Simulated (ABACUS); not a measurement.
Se: band-structure run (part 2 of 2)

Continued. System: Se (P3₁21, 3 atoms in the cell). Method: Kohn-Sham DFT of a periodic cell, PBE, PseudoDojo NC SR 0.5 PBE stringent, no spin polarisation (ABACUS 3.10.1); cutoff 1428.6 eV, fermi-dirac of 0.05 eV. The structure derives from an entry of the Crystallography Open Database. It belongs to a series of runs on one base structure; here: bands on the converged density.

Geometry of the input (Å; fractional positions):
```
4.3662  0.0000  0.0000
-2.1831  3.7812  0.0000
0.0000  0.0000  4.9536
Se 0.7746  0.7746  0.0000
Se -0.0000  0.2254  0.6667
Se 0.2254  0.0000  0.3333
```

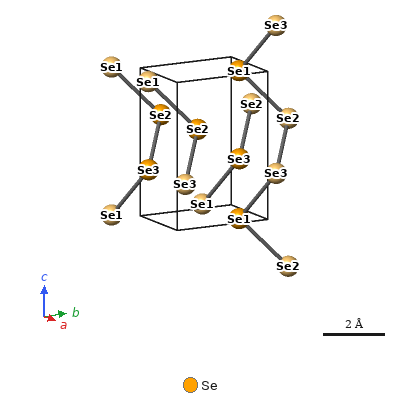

Figure 1. The structure as given in the input (ball-and-stick view of the cell of the calculation, seen slightly off an axis; neighbours outside the cell are drawn fainter; atoms are numbered from 1 in the order of the input).

Log, continued:
```
 STATE ENERGY(eV) AND OCCUPATIONS    NSPIN == 1
 1/93 kpoint (Cartesian) = 0.0000 0.0000 0.0000 (2520 pws)
       1       -200.477      0.0215054
       2       -200.476      0.0215054
       3       -200.476      0.0215054
       4       -140.085      0.0215054
       5       -140.085      0.0215054
       6       -140.082      0.0215054
       7       -140.014      0.0215054
       8       -140.012      0.0215054
       9       -140.012      0.0215054
      10       -139.750      0.0215054
      11       -139.750      0.0215054
      12       -139.750      0.0215054
      13       -40.3321      0.0215054
      14       -40.3320      0.0215054
      15       -40.2944      0.0215054
      16       -40.2884      0.0215054
      17       -40.2883      0.0215054
      18       -40.2412      0.0215054
      19       -40.0538      0.0215054
      20       -40.0484      0.0215054
      21       -40.0483      0.0215054
      22       -39.9860      0.0215054
      23       -39.9860      0.0215054
      24       -39.9825      0.0215054
      25       -39.9414      0.0215054
      26       -39.9152      0.0215054
      27       -39.9152      0.0215054
      28       -7.82567      0.0215054
      29       -3.70840      0.0215054
      30       -3.70839      0.0215054
      31        4.18258      0.0215054
      32        4.18258      0.0215054
      33        4.27820      0.0215054
      34        6.01391      0.0215054
      35        6.01391      0.0215054
      36        7.65549      0.0215054
      37        9.93253    4.58905e-14
      38        9.93254    4.58830e-14
      39        10.2019    2.10063e-16
      40        14.2974    5.60470e-52
      41        14.7211    1.17051e-55
      42        14.7212    1.16991e-55
      43        16.5338    2.10828e-71
      44        16.8894    1.71861e-74
      45        16.8894    1.71765e-74
      46        16.9265    8.17748e-75
      47        19.5320        0.00000
      48        19.5321        0.00000
      49        23.3241        0.00000
      50        23.3242        0.00000

 2/93 kpoint (Cartesian) = 0.011452 0.0066116 0.0000 (2522 pws)
       1       -200.477      0.0215054
       2       -200.476      0.0215054
       3       -200.476      0.0215054
       4       -140.085      0.0215054
       5       -140.085      0.0215054
       6       -140.082      0.0215054
       7       -140.014      0.0215054
       8       -140.012      0.0215054
       9       -140.012      0.0215054
      10       -139.750      0.0215054
      11       -139.750      0.0215054
      12       -139.750      0.0215054
      13       -40.3321      0.0215054
      14       -40.3320      0.0215054
      15       -40.2944      0.0215054
      16       -40.2884      0.0215054
      17       -40.2883      0.0215054
      18       -40.2412      0.0215054
      19       -40.0538      0.0215054
      20       -40.0484      0.0215054
      21       -40.0483      0.0215054
      22       -39.9860      0.0215054
      23       -39.9860      0.0215054
      24       -39.9825      0.0215054
      25       -39.9414      0.0215054
      26       -39.9152      0.0215054
      27       -39.9152      0.0215054
      28       -7.81571      0.0215054
      29       -3.71723      0.0215054
      30       -3.70742      0.0215054
      31        4.03652      0.0215054
      32        4.14281      0.0215054
      33        4.36677      0.0215054
      34        6.01826      0.0215054
      35        6.07620      0.0215054
      36        7.63966      0.0215054
      37        9.90795    7.50227e-14
      38        9.92688    5.13808e-14
      39        10.2295    1.20924e-16
      40        14.2851    7.16888e-52
      41        14.7135    1.36395e-55
      42        14.8172    1.71381e-56
      43        16.5198    2.79068e-71
      44        16.8024    9.78516e-74
      45        16.8866    1.81565e-74
      46        17.1185    1.75954e-76
      47        19.6587        0.00000
      48        19.6746        0.00000
      49        23.3051        0.00000
      50        23.3249        0.00000

 3/93 kpoint (Cartesian) = 0.022903 0.013223 0.0000 (2514 pws)
       1       -200.477      0.0215054
       2       -200.476      0.0215054
       3       -200.476      0.0215054
       4       -140.085      0.0215054
       5       -140.085      0.0215054
       6       -140.082      0.0215054
       7       -140.014      0.0215054
       8       -140.012      0.0215054
       9       -140.012      0.0215054
      10       -139.750      0.0215054
      11       -139.750      0.0215054
      12       -139.750      0.0215054
      13       -40.3320      0.0215054
      14       -40.3320      0.0215054
      15       -40.2944      0.0215054
      16       -40.2884      0.0215054
      17       -40.2883      0.0215054
      18       -40.2412      0.0215054
      19       -40.0538      0.0215054
      20       -40.0484      0.0215054
      21       -40.0483      0.0215054
      22       -39.9861      0.0215054
      23       -39.9860      0.0215054
      24       -39.9825      0.0215054
      25       -39.9415      0.0215054
      26       -39.9152      0.0215054
      27       -39.9151      0.0215054
      28       -7.78644      0.0215054
      29       -3.74368      0.0215054
      30       -3.70459      0.0215054
      31        3.81351      0.0215054
      32        4.04293      0.0215054
      33        4.43579      0.0215054
      34        6.03050      0.0215054
      35        6.22024      0.0215054
      36        7.58703      0.0215054
      37        9.86010    1.95371e-13
      38        9.92223    5.63909e-14
      39        10.3043    2.70622e-17
      40        14.2651    1.07057e-51
      41        14.6749    2.95164e-55
      42        15.0716    1.05770e-58
      43        16.4668    8.04177e-71
      44        16.8053    9.23202e-74
      45        16.9524    4.87153e-75
      46        17.4533    2.17449e-79
      47        20.0083        0.00000
      48        20.0421        0.00000
      49        23.2257        0.00000
      50        23.3208        0.00000

 4/93 kpoint (Cartesian) = 0.034355 0.019835 0.0000 (2530 pws)
       1       -200.477      0.0215054
       2       -200.476      0.0215054
       3       -200.476      0.0215054
       4       -140.085      0.0215054
       5       -140.085      0.0215054
       6       -140.082      0.0215054
       7       -140.014      0.0215054
       8       -140.012      0.0215054
       9       -140.012      0.0215054
      10       -139.750      0.0215054
      11       -139.750      0.0215054
      12       -139.750      0.0215054
      13       -40.3320      0.0215054
      14       -40.3320      0.0215054
      15       -40.2943      0.0215054
      16       -40.2884      0.0215054
      17       -40.2883      0.0215054
      18       -40.2412      0.0215054
      19       -40.0538      0.0215054
      20       -40.0484      0.0215054
      21       -40.0483      0.0215054
      22       -39.9861      0.0215054
      23       -39.9860      0.0215054
      24       -39.9824      0.0215054
      25       -39.9416      0.0215054
      26       -39.9152      0.0215054
      27       -39.9150      0.0215054
      28       -7.73968      0.0215054
      29       -3.78734      0.0215054
      30       -3.70013      0.0215054
      31        3.58005      0.0215054
      32        3.91546      0.0215054
      33        4.46073      0.0215054
      34        6.04546      0.0215054
      35        6.36016      0.0215054
      36        7.49291      0.0215054
      37        9.84199    2.80620e-13
      38        9.93521    4.35001e-14
      39        10.4213    2.61055e-18
      40        14.2683    1.00297e-51
      41        14.5647    2.67441e-54
      42        15.4188    1.02071e-61
      43        16.4890    5.16686e-71
      44        16.8480    3.93682e-74
      45        17.2042    3.16874e-77
      46        17.9044    2.62359e-83
      47        20.5021        0.00000
      48        20.5318        0.00000
      49        23.0275        0.00000
      50        23.2855        0.00000

 5/93 kpoint (Cartesian) = 0.045806 0.026446 0.0000 (2532 pws)
       1       -200.477      0.0215054
       2       -200.476      0.0215054
       3       -200.476      0.0215054
       4       -140.085      0.0215054
       5       -140.085      0.0215054
       6       -140.082      0.0215054
       7       -140.014      0.0215054
       8       -140.012      0.0215054
       9       -140.012      0.0215054
      10       -139.750      0.0215054
      11       -139.750      0.0215054
      12       -139.750      0.0215054
      13       -40.3320      0.0215054
      14       -40.3320      0.0215054
      15       -40.2943      0.0215054
      16       -40.2885      0.0215054
      17       -40.2883      0.0215054
      18       -40.2412      0.0215054
      19       -40.0539      0.0215054
      20       -40.0484      0.0215054
      21       -40.0483      0.0215054
      22       -39.9861      0.0215054
      23       -39.9860      0.0215054
      24       -39.9824      0.0215054
      25       -39.9418      0.0215054
      26       -39.9151      0.0215054
      27       -39.9148      0.0215054
      28       -7.67851      0.0215054
      29       -3.84683      0.0215054
      30       -3.69443      0.0215054
      31        3.36600      0.0215054
      32        3.78226      0.0215054
      33        4.45628      0.0215054
      34        6.04837      0.0215054
      35        6.42466      0.0215054
      36        7.37438      0.0215054
      37        9.87906    1.33700e-13
      38        9.97438    1.98722e-14
      39        10.5916    8.65574e-20
      40        14.3233    3.34395e-52
      41        14.3743    1.20501e-52
      42        15.7923    5.80770e-65
      43        16.6705    1.37047e-72
      44        16.9876    2.41197e-75
      45        17.6028    1.09220e-80
      46        18.4386    6.01347e-88
      47        20.9777        0.00000
      48        21.1132        0.00000
      49        22.6690        0.00000
      50        23.1607        0.00000

 6/93 kpoint (Cartesian) = 0.057258 0.033058 0.0000 (2533 pws)
       1       -200.477      0.0215054
       2       -200.476      0.0215054
       3       -200.476      0.0215054
       4       -140.085      0.0215054
       5       -140.085      0.0215054
       6       -140.082      0.0215054
       7       -140.014      0.0215054
       8       -140.012      0.0215054
       9       -140.012      0.0215054
      10       -139.750      0.0215054
      11       -139.750      0.0215054
      12       -139.750      0.0215054
      13       -40.3320      0.0215054
      14       -40.3319      0.0215054
      15       -40.2943      0.0215054
      16       -40.2885      0.0215054
      17       -40.2883      0.0215054
      18       -40.2412      0.0215054
      19       -40.0539      0.0215054
      20       -40.0484      0.0215054
      21       -40.0482      0.0215054
      22       -39.9862      0.0215054
      23       -39.9861      0.0215054
      24       -39.9823      0.0215054
      25       -39.9421      0.0215054
      26       -39.9151      0.0215054
      27       -39.9147      0.0215054
      28       -7.60744      0.0215054
      29       -3.91897      0.0215054
      30       -3.68800      0.0215054
      31        3.18912      0.0215054
      32        3.65538      0.0215054
      33        4.44150      0.0215054
      34        6.00762      0.0215054
      35        6.39732      0.0215054
      36        7.26728      0.0215054
      37        9.93247    4.59457e-14
      38        10.0526    4.16028e-15
      39        10.8342    6.75753e-22
      40        14.1272    1.68610e-50
      41        14.4704    1.76177e-53
      42        16.1515    4.40765e-68
      43        16.9898    2.30848e-75
      44        17.2557    1.13142e-77
      45        18.1122    4.11138e-85
      46        19.0157        0.00000
      47        21.2559        0.00000
      48        21.6137        0.00000
      49        22.3146        0.00000
      50        22.8844        0.00000

[... levels at 87 further k points ...]

 --------------------------------------------
 !FINAL_ETOT_IS -27613.21552106445 eV
 --------------------------------------------

 Output bands in file: OUT.Se/BANDS_1.dat
```

Standard output:
```
ABACUS v3.10.1

               Atomic-orbital Based Ab-initio Computation at UStc

%%%%%%%%%%%%%%%%%%%%%%%%%%%%%%%%%%%%%%%%%%%%%%%%%%%%%%%%%%%%%%%%%%%%%%%%%%%%%%%%%%%%%%%%%%%%%%%%%%%%%%%%%
 Warning: the number of valence electrons in pseudopotential > 6 for Se: [Ar] 3d10 4s2 4p4
 Pseudopotentials with additional electrons can yield (more) accurate outcomes, but may be less efficient.
 If you're confident that your chosen pseudopotential is appropriate, you can safely ignore this warning.
%%%%%%%%%%%%%%%%%%%%%%%%%%%%%%%%%%%%%%%%%%%%%%%%%%%%%%%%%%%%%%%%%%%%%%%%%%%%%%%%%%%%%%%%%%%%%%%%%%%%%%%%%

 UNIFORM GRID DIM        : 54 * 54 * 64
 UNIFORM GRID DIM(BIG)   : 18 * 18 * 16
 ---------------------------------------------------------
 ---------------------------------------------------------
 SPIN    KPOINTS         PROCESSORS  THREADS     NBASE
 1       93              4           4           114
 ---------------------------------------------------------
 Use Systematically Improvable Atomic bases
 ---------------------------------------------------------
 ELEMENT ORBITALS        NBASE       NATOM       XC
 Se      4s4p3d1f-7au    38          3
 ---------------------------------------------------------
 Initial plane wave basis and FFT box
 ---------------------------------------------------------
 -------------------------------------------
 NONSELF-CONSISTENT :
 -------------------------------------------
 START CHARGE      : file
 ITER       ETOT/eV          EDIFF/eV         DRHO
 GE1     -2.76132155e+04   0.00000000e+00   0.0000e+00
```
